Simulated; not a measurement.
# Cu: a failed or faulty run and its cure

System: Cu (1 atom in the cell).
Method of run A: DFT, PBE, plane waves, PAW, no spin polarisation.

The structure derives from a Materials Project entry. Some settings of this run were made unusual or wrong on purpose. Text and figures count atoms from 1; the logs count them from 0 in places.

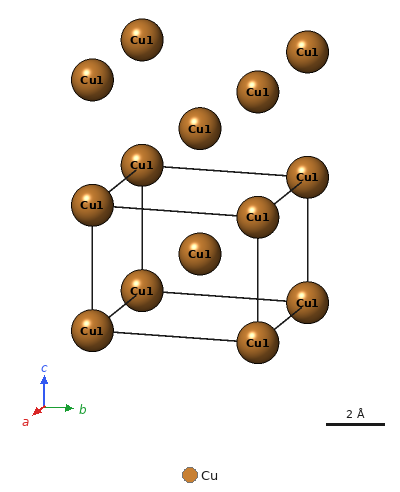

Figure 1. The structure as given in the input (spheres-only view of the cell 2 times as large as that of the calculation, set on its symmetry axes, repeated 1 × 1 × 2, seen slightly off an axis; atoms are numbered from 1 in the order of the input).

**The input, run A**
```yaml
crystal:
  lattice:
    - [-3.00365684, 3.00365684, 2.24663094]
    - [3.00365684, -3.00365684, 2.24663094]
    - [3.00365684, 3.00365684, -2.24663094]
  atoms:
    - { symbol: Cu, position: [0.0, 0.0, 0.0] }
basis:
  ecutwfc: 420
kpoints:
  mp_grid: { grid: [32, 32, 32] }
hamiltonian:
  xc: pbe
scf:
  occupations: { method: gaussian, width: 0.15 }
  max_iter: 80
output:
  forces: true
  eigenvalues: true
  stress: true
```

Launched with:
```bash
dft run input.yaml --threads 1 --pin off --max-ram 2560MiB --backend cpu --events-out ev --progress --plain --runs-dir out
```

Hardware: 1 thread of Intel Xeon (Sapphire Rapids), 64 GiB of memory available, shared host.

**Output, shortened to warnings, some set-up lines, iterations and results (run A)**
```
Basis set: ecut = 420 eV, 1583 PW (Γ), exchange–correlation on 72×72×72 points (8 copies of the dense FFT grid, shifted against one another)
Symmetry: 16 space group operations
k-points: 2393 of 32768
Initial density: superposition of atomic densities (neutral atoms: chi_scale 0, normalization atom), corrected by the library's trained network
[...]
SCF iter   1: F=—  HF=-6621.905981 eV  |F-HF|=—  |Δ(HF+E_count)|=         —  Δρ=1.70e-3  dr2=1.46e-3  ethr=1.77e-3  ⟨swp⟩=4.7  Hψ=162572  notcnv=0
SCF iter   2: F=—  HF=-6621.909497 eV  |F-HF|=—  |Δ(HF+E_count)|=   3.52e-3  Δρ=4.25e-3  dr2=9.34e-3  ethr=7.67e-6  ⟨swp⟩=2.0  Hψ=85956  notcnv=0
SCF iter   3: F=—  HF=-6621.907554 eV  |F-HF|=—  |Δ(HF+E_count)|=   1.94e-3  Δρ=1.33e-3  dr2=7.36e-4  ethr=7.67e-6  ⟨swp⟩=2.0  Hψ=56437  notcnv=0
SCF iter   4: F=—  HF=-6621.907486 eV  |F-HF|=—  |Δ(HF+E_count)|=   6.77e-5  Δρ=9.54e-5  dr2=1.32e-5  ethr=3.87e-6  ⟨swp⟩=2.0  Hψ=46645  notcnv=0
SCF iter   5: F=—  HF=-6621.907496 eV  |F-HF|=—  |Δ(HF+E_count)|=   9.68e-6  Δρ=1.54e-5  dr2=3.31e-7  ethr=6.95e-8  ⟨swp⟩=2.2  Hψ=46568  notcnv=0
SCF iter   6: F=-6621.907496 eV  HF=-6621.907496 eV  |F-HF|=8.24e-9  |Δ(HF+E_count)|=   5.52e-7  Δρ=2.40e-6  dr2=7.33e-9  ethr=5.26e-10  ⟨swp⟩=5.8  Hψ=143298  notcnv=0
SCF 1 converged in 6 iterations: F = -6621.907496 eV  dr2 = 7.33e-9
SCF converged after 6 iterations
Free energy (F): -6621.907496 eV
Harris-Foulkes:  -6621.907496 eV  (|F-HF|=8.24e-9)
Internal energy: -6621.892018 eV  (E = F + TS)
E sigma→0 (E₀):  -6621.899757 eV
Entropy (-TS):   -0.015479 eV (-15.479 meV/atom)
Fermi energy:    -1.426455 eV
--- Per-component energies (eV) ---
  E_band       = -662.030444
  E_kinetic    = 299.659313
  E_local      = -6904.342166  (includes V_loc(G=0)·N_el)
  E_nonlocal   = 412.697760
  E_hartree    = 3063.800217
  E_xc         = -83.264846
  E_vxc        = -106.859810  (∫ρ·V_xc dr)
  E_paw        = -1683.808867  (= ΣΔE_a)
  E_vpaw       = -490.792492  (= ΣTr[D̂ρ^β])
  E_aug_tail   = 0.000301  (compensation charges beyond the density's cutoff)
  E_ewald      = -1726.633729
  E_smearing   = -0.015479  (= −TS)
  E_closure    = 0.000000  (closes the sum)
  Σ components = -6621.907496   (vs F -6621.907496, Δ=0.00e0)
--- Forces (eV/Å), atoms counted from 1 ---
  atom   1  Cu    -0.00000000     0.00000000     0.00000000
  max |Σ_I F_I| component: 9.86e-32 eV/Å
--- Stress (GPa, compression-positive) ---
       -1.249915       0.000000       0.000000
        0.000000      -1.249915       0.000000
       -0.000000       0.000000      -2.337140
  P = ⅓ Tr σ = -1.6123 GPa (-16.123 kbar)
```

### What should be changed in this input?

The input was spoiled on purpose: a lattice typed in bohr (`crystal.lattice`). Numbers in bohr are read as ångström, so the cell is 1.89 times too large and the atoms hardly bond. The program still converged; that alone doesn't make its numbers results for the intended system.

A run of the same system that converges differs from this input as follows (lines with − go, lines with + come):
```diff
-    - [-3.00365684, 3.00365684, 2.24663094]
-    - [3.00365684, -3.00365684, 2.24663094]
-    - [3.00365684, 3.00365684, -2.24663094]
+    - [-1.5576688684, 1.5576688684, 1.2378998216]
+    - [1.5576688684, -1.5576688684, 1.2378998216]
+    - [1.5576688684, 1.5576688684, -1.2378998216]
-  max_iter: 80
```

**Output, shortened to warnings, some set-up lines, iterations and results (run B)**
```
Basis set: ecut = 420 eV, 241 PW (Γ), exchange–correlation on 36×36×36 points (8 copies of the dense FFT grid, shifted against one another)
Symmetry: 16 space group operations
k-points: 2393 of 32768
Initial density: superposition of atomic densities (neutral atoms: chi_scale 0, normalization atom), corrected by the library's trained network
[...]
SCF iter   1: F=—  HF=-6625.107945 eV  |F-HF|=—  |Δ(HF+E_count)|=         —  Δρ=7.99e-4  dr2=2.11e-5  ethr=1.77e-3  ⟨swp⟩=5.1  Hψ=165634  notcnv=0
SCF iter   2: F=—  HF=-6625.108068 eV  |F-HF|=—  |Δ(HF+E_count)|=   1.23e-4  Δρ=5.03e-4  dr2=1.30e-5  ethr=1.11e-7  ⟨swp⟩=3.0  Hψ=82729  notcnv=0
SCF iter   3: F=—  HF=-6625.108085 eV  |F-HF|=—  |Δ(HF+E_count)|=   1.62e-5  Δρ=1.73e-4  dr2=1.29e-6  ethr=6.85e-8  ⟨swp⟩=2.1  Hψ=43830  notcnv=0
SCF iter   4: F=-6625.108086 eV  HF=-6625.108086 eV  |F-HF|=3.62e-9  |Δ(HF+E_count)|=   9.11e-7  Δρ=1.58e-5  dr2=1.21e-8  ethr=6.78e-9  ⟨swp⟩=2.0  Hψ=45495  notcnv=0
SCF iter   5: F=-6625.108086 eV  HF=-6625.108086 eV  |F-HF|=1.56e-9  |Δ(HF+E_count)|=   4.62e-9  Δρ=3.88e-6  dr2=2.77e-10  ethr=6.38e-11  ⟨swp⟩=1.0  Hψ=32910  notcnv=0
SCF iter   6: F=-6625.108086 eV  HF=-6625.108086 eV  |F-HF|=1.82e-12  |Δ(HF+E_count)|=   1.65e-9  Δρ=1.54e-7  dr2=5.37e-13  ethr=1.46e-12  ⟨swp⟩=2.6  Hψ=105101  notcnv=0
SCF 1 converged in 6 iterations: F = -6625.108086 eV  dr2 = 5.37e-13
SCF converged after 6 iterations
Free energy (F): -6625.108086 eV
Harris-Foulkes:  -6625.108086 eV  (|F-HF|=1.82e-12)
Internal energy: -6625.104485 eV  (E = F + TS)
E sigma→0 (E₀):  -6625.106285 eV
Entropy (-TS):   -0.003600 eV (-3.600 meV/atom)
Fermi energy:    16.440221 eV
--- Per-component energies (eV) ---
  E_band       = -365.747931
  E_kinetic    = 299.977895
  E_local      = -4097.025569  (includes V_loc(G=0)·N_el)
  E_nonlocal   = 390.034681
  E_hartree    = 1804.468488
  E_xc         = -89.501239
  E_vxc        = -115.495728  (∫ρ·V_xc dr)
  E_paw        = -1663.061284  (= ΣΔE_a)
  E_vpaw       = -452.176428  (= ΣTr[D̂ρ^β])
  E_aug_tail   = 0.000271  (compensation charges beyond the density's cutoff)
  E_ewald      = -3269.997729
  E_smearing   = -0.003600  (= −TS)
  E_closure    = 0.000000  (closes the sum)
  Σ components = -6625.108086   (vs F -6625.108086, Δ=0.00e0)
--- Forces (eV/Å), atoms counted from 1 ---
  atom   1  Cu    -0.00000000    -0.00000000    -0.00000000
  max |Σ_I F_I| component: 6.47e-31 eV/Å
--- Stress (GPa, compression-positive) ---
       -1.574826       0.000000      -0.000000
        0.000000      -1.574826       0.000000
       -0.000000       0.000000       9.623200
  P = ⅓ Tr σ = 2.1578 GPa (21.578 kbar)
```

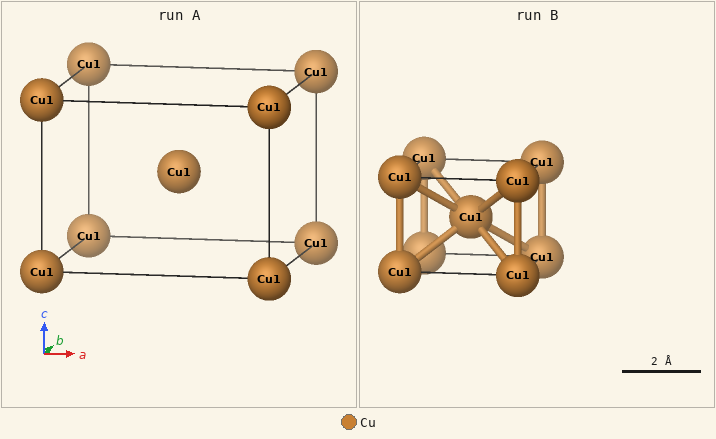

Figure 2. The two input geometries at one scale (ball-and-stick view of the cell 2 times as large as that of the calculation, set on its symmetry axes, seen slightly off an axis). No atom moves by more than 0.005 Å relative to the cell. The volume changes by −85.2 %, with a = b 6.007 → 3.115 Å (−48.1 %), c 4.493 → 2.476 Å (−44.9 %). Among the contacts that change: Cu1–Cu1 4.805 → 2.527 Å.

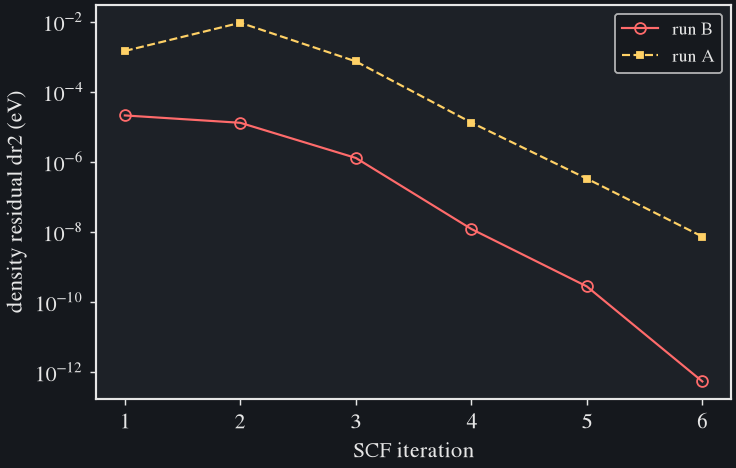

Figure 3. Convergence of the two runs: density residual dr2 against the SCF iteration. Run B takes 6 iterations in all, and run A takes 6.

**The two runs side by side**

| quantity | run A | run B |
| --- | --- | --- |
| outcome | converged | converged |
| free energy per atom (eV) | −6621.9075 | −6625.1081 |
| energy per atom, smearing taken to zero (eV) | −6621.8998 | −6625.1063 |
| gap on the mesh (eV) | 0.00 | 0.00 |
| pressure (GPa) | −1.61 | 2.16 |
| volume per atom (Å³) | 81.08 | 12.01 |
| largest force (eV/Å) | 0.000 | 0.000 |
| SCF iterations | 6 | 6 |
| irreducible k-points | 2393 | 2393 |
| plane waves at Γ | 1583 | 241 |
| wall time (shared host) | 71 s | 17 s |

With the same functional and potentials, run B lies 3200.6 meV per atom lower. The pressure goes from −1.61 to 2.16 GPa. The volume per atom goes from 81.08 to 12.01 Å³. The number of SCF iterations is the same. The plane waves at Γ go from 1583 to 241. On the same kind of shared host run B took about 0.23 times as long.
